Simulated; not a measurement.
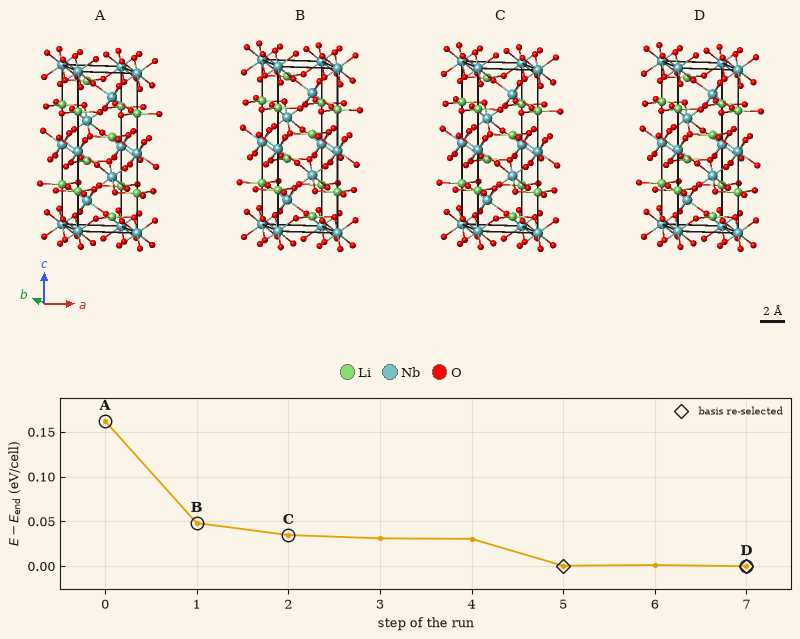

Frames of a relaxation of crystalline LiNbO3 (set up in R-3c) (coarse preliminary run), marked on the history of the run. Style: ball-and-stick. Shown: the conventional cell (3 times the calculation's cell), slightly off an axis. Lengths and directions refer to the drawn axes.

Computed with DFT PBE, scalar-relativistic, plane waves, PAW.

Input file:
```yaml
crystal:
  lattice:
    - [2.5689, 1.4831551065, 4.4995666667]
    - [-2.5689, 1.4831551065, 4.4995666667]
    - [0.0, -2.966310213, 4.4995666667]
  atoms:
    - { symbol: Li, position: [0.25, 0.25, 0.25] }
    - { symbol: Li, position: [0.75, 0.75, 0.75] }
    - { symbol: Nb, position: [0.0, 0.0, 0.0] }
    - { symbol: Nb, position: [0.5, 0.5, 0.5] }
    - { symbol: O, position: [0.12435, 0.37565, 0.75] }
    - { symbol: O, position: [0.75, 0.12435, 0.37565] }
    - { symbol: O, position: [0.37565, 0.75, 0.12435] }
    - { symbol: O, position: [0.25, 0.87565, 0.62435] }
    - { symbol: O, position: [0.87565, 0.62435, 0.25] }
    - { symbol: O, position: [0.62435, 0.25, 0.87565] }
basis:
  ecutwfc: 420
kpoints:
  mp_grid: { grid: [6, 6, 6] }
hamiltonian:
  xc: pbe
scf:
  occupations: { method: gaussian, width: 0.1 }
output:
  forces: true
  stress: true
  eigenvalues: true
relax:
  adjacent_minimum: "off"
  f_tol: 0.05
  max_steps: 80
  cell: { stress_tol: 0.5 }
```

Launched with:
```bash
dft run input.yaml --threads 2 --pin off --max-ram 5120MiB --backend cpu --events-out ev --progress --plain --runs-dir out
```

> What happens along the run?

The energy falls by 0.162 eV per cell of the calculation in 5 accepted moves (7 points after the start). The largest force component goes from 0.14 to 0.00028 eV/Å. Pressure: 10.14 GPa at the start and 0.05 GPa at the end. The SCF was repeated twice at an unchanged geometry on a basis and grid sized afresh for the cell, which shifted the energy by 30.1 meV per cell of the calculation at most. The largest moves relative to the cell, 0.031 Å, are those of O5, O6, O7, O8, O9 and O10. O5 goes along +a. Nb and Li stay in place. The volume changes by +5.6 %, with a = b 5.138 → 5.222 Å (+1.6 %), c 13.499 → 13.793 Å (+2.2 %). Some distances before and after: Li1–O10 1.923 → 1.986 Å, Nb3–O10 1.970 → 1.996 Å. The space group stays R-3c (No. 167). Cost: 62 s on 2 threads of Arm Neoverse N1 (shared host), peak memory 0.47 GiB. Energy changes below include the shifts from bases selected anew. From step 0 to 1: volume +4.6 %, energy −0.114 eV per cell of the calculation. From step 1 to 2: energy −13.4 meV per cell of the calculation. From step 2 to 7: O atoms move most (0.02 Å), volume +0.8 %, energy −34.9 meV per cell of the calculation.
